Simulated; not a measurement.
# TiSe: how the settings move a relaxation

Aim: see which settings change the result for TiSe, by how much, and at what cost.

Program: an electronic-structure code. Level of theory: reference: DFT, PBEsol, PAW with the program's default frozen-core files, scalar-relativistic; relaxation of cell and atoms. These are calculated values, not measurements.

1 further run of the same task is left out (it didn't finish). Runs told in other sessions of the task aren't counted.

## Step 1: Starting point

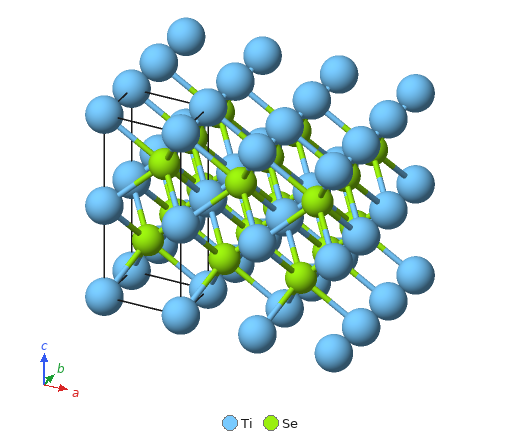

Start, viewed slightly off an axis; titanium blue, selenium green. 3×3×1 cells are drawn. Atoms on the faces are drawn again on the opposite ones.

As a file:

```cif
data_structure
_symmetry_space_group_name_H-M 'P 1'
_symmetry_Int_Tables_number 1
_cell_length_a 3.5590
_cell_length_b 3.5590
_cell_length_c 6.2200
_cell_angle_alpha 90.000
_cell_angle_beta 90.000
_cell_angle_gamma 120.000
_cell_volume 68.23
loop_
_atom_site_label
_atom_site_type_symbol
_atom_site_fract_x
_atom_site_fract_y
_atom_site_fract_z
_atom_site_occupancy
Ti1 Ti 0.00000 0.00000 0.00000 1
Ti2 Ti 0.00000 0.00000 0.50000 1
Se1 Se 0.33333 0.66667 0.25000 1
Se2 Se 0.66667 0.33333 0.75000 1
```

## Step 2: The reference run

input.yaml reads:

```yaml
crystal:
  lattice:
    - [3.55900000001, 0.0, 0.0]
    - [-1.77950000001, 3.08218441208, 0.0]
    - [0.0, 0.0, 6.22]
  atoms:
    - { symbol: Ti, position: [0.0, 0.0, 0.0] }
    - { symbol: Ti, position: [0.0, 0.0, 0.5] }
    - { symbol: Se, position: [0.333333333333, 0.666666666667, 0.25] }
    - { symbol: Se, position: [0.666666666667, 0.333333333333, 0.75] }
kpoints:
  mp_grid: { grid: [10, 10, 6] }
scf:
  occupations: { method: fermi_dirac, width: 0.08 }
hamiltonian:
  xc: pbesol
  pseudopotentials: { kind: paw }
relax:
  f_tol: 0.002
  max_steps: 80
  cell: {}
output:
  forces: true
  stress: true
```

Launch:

```console
$ dft run input.yaml --threads 1 --pin off --max-ram 3072MiB --backend cpu --events-out ev --progress --plain --runs-dir out
```

Excerpt of the output:

```text
[...]
Basis set: ecut = 420 eV, 1299 PW (Γ), exchange–correlation on 48×48×90 points (8 copies of the dense FFT grid, shifted against one another)
[...]
k-points: 56 of 600
[...]
SCF iter   1: F=—  HF=-15800.815407 eV  |F-HF|=—  |Δ(HF+E_count)|=         —  Δρ=5.98e-3  dr2=2.14e-2  ethr=1.77e-3  ⟨swp⟩=5.4  Hψ=7106  notcnv=0
preconditioner: auto → Kerker (q_TF=auto, 2.640 Å⁻¹)  [metal: Δε(μ)=0.001 eV  Ē_g=7.317 eV  σ=0.080 eV  W_gap=0.00  n_scr=22 (ndim 8)  ℏωp=20.1 eV  f_vac=0.000  D(μ)=4.08/eV (n_scr^D=36)]
SCF iter   2: F=—  HF=-15800.809464 eV  |F-HF|=—  |Δ(HF+E_count)|=   5.94e-3  Δρ=2.48e-3  dr2=3.78e-3  ethr=3.82e-5  ⟨swp⟩=2.8  Hψ=3830  notcnv=0
[...]
relax step   1: F+E_penalty+E_count = -15800.80860924 eV  Δ(F+E_penalty+E_count) = +0.000e0 eV  max|allowed force component| = 2.660e-17 eV/Å  Δτ_max = 0.0000 Å  P = -0.546 GPa  Ω = 68.230 Å³  (7 SCF iters, dr2 threshold 1.00e-7 eV, accepted)
[...]
Basis set: ecut = 420 eV, 1305 PW (Γ), exchange–correlation on 48×48×90 points (8 copies of the dense FFT grid, shifted against one another)
[...]
relax step   2: F+E_penalty+E_count = -15800.99785761 eV  Δ(F+E_penalty+E_count) = -1.892e-1 eV  max|allowed force component| = 2.486e-17 eV/Å  Δτ_max = 0.0000 Å  P = -1.017 GPa  Ω = 67.323 Å³  energy of the carried Pulay correction = +9.032e-5 eV  (7 SCF iter
[...]
Basis set: ecut = 420 eV, 1283 PW (Γ), exchange–correlation on 48×48×90 points (8 copies of the dense FFT grid, shifted against one another)
[...]
relax step   3: F+E_penalty+E_count = -15801.04121740 eV  Δ(F+E_penalty+E_count) = -4.336e-2 eV  max|allowed force component| = 3.090e-17 eV/Å  Δτ_max = 0.0000 Å  P = +1.284 GPa  Ω = 65.066 Å³  energy of the carried Pulay correction = +3.424e-4 eV  (7 SCF iter
[...]
Basis set: ecut = 420 eV, 1295 PW (Γ), exchange–correlation on 48×48×90 points (8 copies of the dense FFT grid, shifted against one another)
[...]
relax step   4: F+E_penalty+E_count = -15801.05579163 eV  Δ(F+E_penalty+E_count) = -1.457e-2 eV  max|allowed force component| = 5.782e-17 eV/Å  Δτ_max = 0.0000 Å  P = -0.161 GPa  Ω = 66.140 Å³  energy of the carried Pulay correction = +2.193e-4 eV  (6 SCF iter
[...]
Basis set: ecut = 420 eV, 1307 PW (Γ), exchange–correlation on 48×48×90 points (8 copies of the dense FFT grid, shifted against one another)
[...]
relax step   5: F+E_penalty+E_count = -15801.05619730 eV  Δ(F+E_penalty+E_count) = -4.057e-4 eV  max|allowed force component| = 2.429e-17 eV/Å  Δτ_max = 0.0000 Å  P = +0.004 GPa  Ω = 66.001 Å³  energy of the carried Pulay correction = +2.351e-4 eV  (6 SCF iter
[...]
SCF iter   8: F=-15801.056800 eV  HF=-15801.056800 eV  |F-HF|=1.82e-12  |Δ(HF+E_count)|=  1.82e-12  Δρ=3.33e-9  dr2=3.38e-15  ethr=1.00e-12  ⟨swp⟩=1.9  Hψ=4390  notcnv=0
[...]
relax step   8: F+E_penalty+E_count = -15801.05679989 eV  Δ(F+E_penalty+E_count) = -3.577e-6 eV  max|allowed force component| = 2.898e-17 eV/Å  Δτ_max = 0.0000 Å  P = -0.018 GPa  Ω = 66.031 Å³  stress off target by 3.27e-2 GPa  SCF on the basis re-selected at 
[...]
SCF converged after 8 iterations
Free energy (F): -15801.056800 eV
[...]
E sigma→0 (E₀):  -15801.031683 eV
[...]
Fermi energy:    14.993966 eV
[...]
  P = ⅓ Tr σ = -0.0184 GPa (-0.184 kbar)
--- Relaxed structure (6 steps of the walk, 6 accepted, 2 SCFs on fresh bases) ---
[...]
```

Run time: 51 s. Hardware: 1 thread of Arm Neoverse V2, shared host; peak memory 0.4 GiB.

## Step 3: Changing settings: occupations.method gaussian, occupations.width 0.3, ecutwfc 40.4 Ry

Edit input.yaml of step 2 so:

```diff
@@ -13,3 +13,3 @@
 scf:
-  occupations: { method: fermi_dirac, width: 0.08 }
+  occupations: { method: gaussian, width: 0.3 }
 hamiltonian:
@@ -24 +24,3 @@
   stress: true
+basis:
+  ecutwfc: "40.4 Ry"
```

Launch:

```console
$ dft run input.yaml --threads 1 --pin off --max-ram 3072MiB --backend cpu --events-out ev --progress --plain --runs-dir out
```

The program printed:

```text
Engine: dft
Pseudopotentials: kind: paw
Pseudopotential: Ti, paw, valence charge 12, recommended cutoff 420 eV (normal), Ti.paw
Pseudopotential: Se, paw, valence charge 16, recommended cutoff 420 eV (normal), Se.paw
Functional definition: PBEsol
  exchange = pbesol_x
  correlation = pbesol_c
Crystal: 4 atoms, lattice volume = 68.230 Å³
Basis set: ecut = 549.6700021689576 eV, 2003 PW (Γ), exchange–correlation on 60×60×96 points (8 copies of the dense FFT grid, shifted against one another)
Bands: 34, of which v1, the nominal top of the filled ones, is band 28 counted from 1 (27 counted from 0)
Symmetry: 24 space group operations
Space group: P63/mmc (ITA 194), of the structure as read, at distance tolerance 4.1e-5 Å
k-points: 56 of 600
Non-local potential: Ti, projectors of the file, l = 0: 3, l = 1: 2, l = 2: 3, l = 3: 1
Non-local potential: Se, projectors of the file, l = 0: 2, l = 1: 2, l = 2: 3, l = 3: 1
PAW form: soft (Blöchl's): semilocal exchange-correlation on the pseudo side does not see the compensation charge
PAW frozen core: Ti, regenerated for the run's functional, and the local potential with it (the file was generated under x = pbe(κ = 0.804, μ = 0.2195149727645171), c = pbe(β = 0.06672455060314922))
PAW frozen core: Se, regenerated for the run's functional, and the local potential with it (the file was generated under x = pbe(κ = 0.804, μ = 0.2195149727645171), c = pbe(β = 0.06672455060314922))
PAW one-centre angular grid: Ti, 590 points (default); XC on 64 Gauss nodes
PAW one-centre angular grid: Se, 590 points (default); XC on 64 Gauss nodes
Initial density: superposition of atomic densities (neutral atoms: chi_scale 0, normalization atom), corrected by the library's trained network
Initial wavefunctions: pseudopotential atomic-orbital guess
Functional: x = pbesol(κ = 0.804, μ = 0.12345679012345678), c = pbesol(β = 0.046)
SCF iter   1: F=—  HF=-15800.865827 eV  |F-HF|=—  |Δ(HF+E_count)|=         —  Δρ=5.74e-3  dr2=1.94e-2  ethr=1.77e-3  ⟨swp⟩=5.0  Hψ=7085  notcnv=0
preconditioner: auto → Kerker (q_TF=auto, 2.640 Å⁻¹)  [metal: Δε(μ)=0.001 eV  Ē_g=7.317 eV  σ=0.300 eV  W_gap=0.00  n_scr=22 (ndim 8)  ℏωp=20.1 eV  f_vac=0.000  D(μ)=3.86/eV (n_scr^D=36)]
SCF iter   2: F=—  HF=-15800.860446 eV  |F-HF|=—  |Δ(HF+E_count)|=   5.38e-3  Δρ=2.37e-3  dr2=3.34e-3  ethr=3.46e-5  ⟨swp⟩=3.0  Hψ=4008  notcnv=0
SCF iter   3: F=—  HF=-15800.859793 eV  |F-HF|=—  |Δ(HF+E_count)|=   6.53e-4  Δρ=7.70e-4  dr2=4.36e-4  ethr=5.96e-6  ⟨swp⟩=2.1  Hψ=2344  notcnv=0
SCF iter   4: F=—  HF=-15800.859726 eV  |F-HF|=—  |Δ(HF+E_count)|=   6.67e-5  Δρ=1.67e-4  dr2=2.15e-5  ethr=7.78e-7  ⟨swp⟩=2.0  Hψ=2482  notcnv=0
SCF iter   5: F=—  HF=-15800.859699 eV  |F-HF|=—  |Δ(HF+E_count)|=   2.73e-5  Δρ=5.29e-5  dr2=2.29e-6  ethr=3.84e-8  ⟨swp⟩=2.9  Hψ=3548  notcnv=0
SCF iter   6: F=—  HF=-15800.859699 eV  |F-HF|=—  |Δ(HF+E_count)|=   1.28e-7  Δρ=2.41e-5  dr2=6.26e-7  ethr=4.09e-9  ⟨swp⟩=2.0  Hψ=3378  notcnv=0
SCF iter   7: F=-15800.859699 eV  HF=-15800.859699 eV  |F-HF|=2.33e-8  |Δ(HF+E_count)|=   1.62e-7  Δρ=7.00e-6  dr2=2.72e-8  ethr=1.79e-10  ⟨swp⟩=2.2  Hψ=7148  notcnv=0
SCF 1 converged in 7 iterations: F = -15800.859699 eV  dr2 = 2.72e-8
relax step   1: F+E_penalty+E_count = -15800.85969890 eV  Δ(F+E_penalty+E_count) = +0.000e0 eV  max|allowed force component| = 3.469e-17 eV/Å  Δτ_max = 0.0000 Å  P = -0.373 GPa  Ω = 68.230 Å³  (7 SCF iters, dr2 threshold 1.00e-7 eV, accepted)
Crystal: 4 atoms, lattice volume = 67.426 Å³
Basis set: ecut = 549.6700021689576 eV, 1993 PW (Γ), exchange–correlation on 60×60×96 points (8 copies of the dense FFT grid, shifted against one another)
Initial density: handed on by an earlier stage of this run
Initial wavefunctions: those handed on with the density
iter 1 solved again at ethr=1.15e-4 eV; its pass at ethr=3.10e-3 eV (dr2=6.42e-2 eV) is discarded
SCF iter   1: F=—  HF=-15801.060763 eV  |F-HF|=—  |Δ(HF+E_count)|=         —  Δρ=8.31e-3  dr2=6.43e-2  ethr=1.15e-4  ⟨swp⟩=1.0  Hψ=9060  notcnv=0
preconditioner: auto → Kerker (q_TF=auto, 2.645 Å⁻¹)  [metal: Δε(μ)=0.025 eV  Ē_g=7.300 eV  σ=0.300 eV  W_gap=0.05  n_scr=22 (ndim 8)  ℏωp=20.2 eV  f_vac=0.000  D(μ)=2.95/eV (n_scr^D=22)]
SCF iter   2: F=—  HF=-15801.046018 eV  |F-HF|=—  |Δ(HF+E_count)|=   1.47e-2  Δρ=4.86e-3  dr2=2.69e-2  ethr=1.15e-4  ⟨swp⟩=1.2  Hψ=1914  notcnv=0
SCF iter   3: F=—  HF=-15801.036052 eV  |F-HF|=—  |Δ(HF+E_count)|=   9.97e-3  Δρ=1.02e-3  dr2=1.14e-3  ethr=4.80e-5  ⟨swp⟩=2.0  Hψ=2475  notcnv=0
SCF iter   4: F=—  HF=-15801.035697 eV  |F-HF|=—  |Δ(HF+E_count)|=   3.55e-4  Δρ=3.22e-4  dr2=5.07e-5  ethr=2.04e-6  ⟨swp⟩=2.0  Hψ=2481  notcnv=0
SCF iter   5: F=—  HF=-15801.035614 eV  |F-HF|=—  |Δ(HF+E_count)|=   8.32e-5  Δρ=8.33e-5  dr2=3.25e-6  ethr=9.05e-8  ⟨swp⟩=2.0  Hψ=3379  notcnv=0
SCF iter   6: F=—  HF=-15801.035611 eV  |F-HF|=—  |Δ(HF+E_count)|=   2.48e-6  Δρ=2.89e-5  dr2=4.59e-7  ethr=7.14e-10  ⟨swp⟩=4.1  Hψ=6896  notcnv=0
SCF iter   7: F=-15801.035611 eV  HF=-15801.035611 eV  |F-HF|=1.02e-8  |Δ(HF+E_count)|=   8.09e-8  Δρ=1.12e-5  dr2=5.35e-8  ethr=7.14e-10  ⟨swp⟩=4.0  Hψ=5794  notcnv=0
SCF 2 converged in 7 iterations: F = -15801.035611 eV  dr2 = 5.35e-8
relax step   2: F+E_penalty+E_count = -15801.03561125 eV  Δ(F+E_penalty+E_count) = -1.759e-1 eV  max|allowed force component| = 3.643e-17 eV/Å  Δτ_max = 0.0000 Å  P = -1.033 GPa  Ω = 67.426 Å³  energy of the carried Pulay correction = +2.675e-5 eV  (7 SCF iters, dr2 threshold 4.00e-7 eV, accepted)
Crystal: 4 atoms, lattice volume = 65.135 Å³
Basis set: ecut = 549.6700021689576 eV, 1899 PW (Γ), exchange–correlation on 60×60×96 points (8 copies of the dense FFT grid, shifted against one another)
iter 1 solved again at ethr=1.42e-4 eV; its pass at ethr=3.10e-3 eV (dr2=7.94e-2 eV) is discarded
SCF iter   1: F=—  HF=-15801.102582 eV  |F-HF|=—  |Δ(HF+E_count)|=         —  Δρ=8.82e-3  dr2=7.94e-2  ethr=1.42e-4  ⟨swp⟩=1.0  Hψ=9155  notcnv=0
preconditioner: auto → Kerker (q_TF=auto, 2.660 Å⁻¹)  [metal: Δε(μ)=0.058 eV  Ē_g=7.353 eV  σ=0.300 eV  W_gap=0.11  n_scr=22 (ndim 8)  ℏωp=20.6 eV  f_vac=0.000  D(μ)=2.04/eV (n_scr^D=22)]
SCF iter   2: F=—  HF=-15801.084558 eV  |F-HF|=—  |Δ(HF+E_count)|=   1.80e-2  Δρ=5.20e-3  dr2=3.41e-2  ethr=1.42e-4  ⟨swp⟩=1.1  Hψ=1909  notcnv=0
SCF iter   3: F=—  HF=-15801.071732 eV  |F-HF|=—  |Δ(HF+E_count)|=   1.28e-2  Δρ=1.12e-3  dr2=1.27e-3  ethr=6.10e-5  ⟨swp⟩=2.0  Hψ=2468  notcnv=0
SCF iter   4: F=—  HF=-15801.071359 eV  |F-HF|=—  |Δ(HF+E_count)|=   3.73e-4  Δρ=4.20e-4  dr2=9.54e-5  ethr=2.27e-6  ⟨swp⟩=2.0  Hψ=3362  notcnv=0
SCF iter   5: F=—  HF=-15801.071249 eV  |F-HF|=—  |Δ(HF+E_count)|=   1.10e-4  Δρ=1.79e-4  dr2=1.44e-5  ethr=1.70e-7  ⟨swp⟩=2.0  Hψ=3282  notcnv=0
SCF iter   6: F=—  HF=-15801.071249 eV  |F-HF|=—  |Δ(HF+E_count)|=   6.51e-7  Δρ=3.17e-5  dr2=5.17e-7  ethr=2.57e-8  ⟨swp⟩=2.8  Hψ=3468  notcnv=0
SCF iter   7: F=-15801.071249 eV  HF=-15801.071249 eV  |F-HF|=3.90e-8  |Δ(HF+E_count)|=   2.64e-8  Δρ=1.02e-5  dr2=6.91e-8  ethr=7.14e-10  ⟨swp⟩=4.0  Hψ=6498  notcnv=0
SCF 3 converged in 7 iterations: F = -15801.071249 eV  dr2 = 6.91e-8
relax step   3: F+E_penalty+E_count = -15801.07124881 eV  Δ(F+E_penalty+E_count) = -3.564e-2 eV  max|allowed force component| = 3.123e-17 eV/Å  Δτ_max = 0.0000 Å  P = +1.300 GPa  Ω = 65.135 Å³  energy of the carried Pulay correction = +1.434e-4 eV  (7 SCF iters, dr2 threshold 4.00e-7 eV, accepted)
[... 11 lines left out ...]
relax step   4: F+E_penalty+E_count = -15801.08755380 eV  Δ(F+E_penalty+E_count) = -1.630e-2 eV  max|allowed force component| = 2.197e-17 eV/Å  Δτ_max = 0.0000 Å  P = -0.172 GPa  Ω = 66.257 Å³  energy of the carried Pulay correction = +8.321e-5 eV  (6 SCF iters, dr2 threshold 4.00e-7 eV, accepted)
[... 12 lines left out ...]
relax step   5: F+E_penalty+E_count = -15801.08802263 eV  Δ(F+E_penalty+E_count) = -4.688e-4 eV  max|allowed force component| = 4.626e-17 eV/Å  Δτ_max = 0.0000 Å  P = +0.006 GPa  Ω = 66.104 Å³  energy of the carried Pulay correction = +9.122e-5 eV  (6 SCF iters, dr2 threshold 3.20e-7 eV, accepted)
Basis set: ecut = 549.6700021689576 eV, 1957 PW (Γ), exchange–correlation on 54×54×108 points (8 copies of the dense FFT grid, shifted against one another)
Initial wavefunctions: pseudopotential atomic-orbital guess (no wavefunctions were taken with the density)
iter 1 solved again at ethr=2.84e-8 eV; its pass at ethr=3.10e-3 eV (dr2=1.59e-5 eV) is discarded
SCF iter   1: F=—  HF=-15801.088014 eV  |F-HF|=—  |Δ(HF+E_count)|=         —  Δρ=2.11e-4  dr2=5.61e-7  ethr=2.84e-8  ⟨swp⟩=3.0  Hψ=11330  notcnv=0
preconditioner: auto → Kerker (q_TF=auto, 2.654 Å⁻¹)  [metal: Δε(μ)=0.034 eV  Ē_g=7.350 eV  σ=0.300 eV  W_gap=0.06  n_scr=22 (ndim 8)  ℏωp=20.4 eV  f_vac=0.000  D(μ)=2.36/eV (n_scr^D=22)]
SCF iter   2: F=—  HF=-15801.088030 eV  |F-HF|=—  |Δ(HF+E_count)|=   1.69e-5  Δρ=1.07e-4  dr2=1.49e-7  ethr=1.00e-9  ⟨swp⟩=1.0  Hψ=1904  notcnv=0
SCF iter   3: F=—  HF=-15801.088033 eV  |F-HF|=—  |Δ(HF+E_count)|=   2.35e-6  Δρ=1.39e-6  dr2=4.03e-10  ethr=2.66e-10  ⟨swp⟩=1.0  Hψ=1904  notcnv=0
SCF iter   4: F=—  HF=-15801.088033 eV  |F-HF|=—  |Δ(HF+E_count)|=  1.76e-10  Δρ=5.66e-7  dr2=1.71e-10  ethr=1.00e-12  ⟨swp⟩=2.0  Hψ=3412  notcnv=0
iter 5 did not close the SCF: its close was put off for the readings that it lacked (scf_convergence_deferred on its scf_iter line)
SCF iter   5: F=-15801.088033 eV  HF=-15801.088033 eV  |F-HF|=1.64e-11  |Δ(HF+E_count)|=  3.64e-12  Δρ=2.03e-7  dr2=3.97e-11  ethr=1.00e-12  ⟨swp⟩=1.1  Hψ=2005  notcnv=0
SCF iter   6: F=-15801.088033 eV  HF=-15801.088033 eV  |F-HF|=0.00e0  |Δ(HF+E_count)|=  9.09e-12  Δρ=5.44e-8  dr2=2.80e-12  ethr=1.00e-12  ⟨swp⟩=2.7  Hψ=5687  notcnv=0
SCF 6 converged in 6 iterations: F = -15801.088033 eV  dr2 = 2.80e-12
relax step   6: F+E_penalty+E_count = -15801.08803273 eV  Δ(F+E_penalty+E_count) = -1.010e-5 eV  max|allowed force component| = 2.082e-17 eV/Å  Δτ_max = 0.0000 Å  P = +0.008 GPa  Ω = 66.104 Å³  stress off target by 1.40e-2 GPa  SCF on the basis re-selected at this cell (its energy is not comparable with the rows above)  (6 SCF iters)
basis re-selected at this cell: Δ(F+E_penalty+E_count) = -1.010e-5 eV, ΔP = +0.002 GPa vs the last step (what re-selecting the basis moved, of the pressure what is left beyond the Pulay correction that the steps carried, after the strain that the cell walked since its last selection, with what the two solves' SCF thresholds leave and, on support functions, any second-order correction that the steps lacked; it is no measure of the basis error at this ecutwfc). The dense FFT grid was sized anew with the basis: this SCF ran on 27×27×54 points, the steps before it on 30×30×48, so part of this shift can come from that change (see relax.cell in the input reference). This SCF's stress stands 1.40e-2 GPa from its target on what of the cell is left free (relax.cell.stress_tol is 5.00e-2 GPa) and its largest allowed force component is 2.08e-17 eV/Å (relax.f_tol is 2.00e-3 eV/Å): within both
SCF converged after 6 iterations
Free energy (F): -15801.088033 eV
Harris-Foulkes:  -15801.088033 eV  (|F-HF|=0.00e0)
Internal energy: -15800.981664 eV  (E = F + TS)
E sigma→0 (E₀):  -15801.034849 eV
Entropy (-TS):   -0.106368 eV (-26.592 meV/atom)
Fermi energy:    14.980578 eV
--- Per-component energies (eV) ---
  E_band       = -884.306445
  E_kinetic    = 791.306576
  E_local      = -5575.386979  (includes V_loc(G=0)·N_el)
  E_nonlocal   = -1164.008112
  E_hartree    = 2708.877276
  E_xc         = -404.983443
  E_vxc        = -445.921931  (∫ρ·V_xc dr)
  E_paw        = -5782.633976  (= ΣΔE_a)
  E_vpaw       = 91.949859  (= ΣTr[D̂ρ^β])
  E_aug_tail   = -0.000410  (compensation charges beyond the density's cutoff)
  E_ewald      = -6376.448267
  E_core_change = 2.295669  (= ΣΔE_core)
  E_smearing   = -0.106368  (= −TS)
  E_closure    = -0.000000  (closes the sum)
  Σ components = -15801.088033   (vs F -15801.088033, Δ=0.00e0)
--- Forces (eV/Å), atoms counted from 1 ---
  atom   1  Ti     0.00000000     0.00000000     0.00000000
  atom   2  Ti     0.00000000     0.00000000     0.00000000
  atom   3  Se     0.00000000    -0.00000000     0.00000000
  atom   4  Se    -0.00000000     0.00000000    -0.00000000
  max |Σ_I F_I| component: 9.25e-18 eV/Å
--- Stress (GPa, compression-positive) ---
        0.004774       0.000000       0.000000
       -0.000000       0.004774      -0.000000
        0.000000      -0.000000       0.014025
  P = ⅓ Tr σ = 0.0079 GPa (0.079 kbar)
--- Relaxed structure (5 steps of the walk, 5 accepted, 1 SCFs on fresh bases) ---
  F+E_penalty+E_count = -15801.08803273 eV   max|allowed force component| = 2.082e-17 eV/Å   (the final SCF, on the basis selected at the relaxed cell)
  cell:  # Å, volume = 66.1044 Å³
    - [3.3672815739872792, 2.7311756459881966e-12, 4.193559585241243e-34]
    - [-1.6836407869960048, 2.916151384766868, -1.447253835817436e-35]
    - [1.319221498066573e-33, 3.908804438715772e-34, 6.7319459290173524]
  atoms:
    - { symbol: Ti, position: [-2.510740026360548e-35, 1.1325565110654538e-34, 2.4190237444574406e-37] }
    - { symbol: Ti, position: [1.0471598528652327e-34, 1.158592292927806e-34, 0.5] }
    - { symbol: Se, position: [0.33333333333333337, 0.6666666666666669, 0.25] }
    - { symbol: Se, position: [0.6666666666666667, 0.3333333333333334, 0.75] }
```

Run time: 44 s. Hardware: 1 thread of Arm Neoverse V2, shared host; peak memory 0.46 GiB.

Changing the smearing and cutoff moves the energy by -0.8 meV/atom (σ→0 values), and the final volume goes from 66.03 to 66.10 Å³. More than one kind of setting changed, and this run alone doesn't tell their shares apart.

## Step 4: Comparison

```
                                                                   run     ending        energy change  pressure (GPa)  gap (eV)  force (eV/Å)  cycles  time
                                                             reference  converged                    0             0.0      0.00          0.00      54  51 s
1: occupations.method gaussian, occupations.width 0.3, ecutwfc 40.4 Ry  converged  -0.8 meV/atom (σ→0)             0.0      0.00          0.00       -  44 s
```

What this shows: Changing the smearing and cutoff moves the energy by -0.8 meV/atom (σ→0 values), and the final volume goes from 66.03 to 66.10 Å³. More than one kind of setting changed, and this run alone doesn't tell their shares apart. The reference leaves spin out although Ti can carry a moment, so its state need not be the lowest.
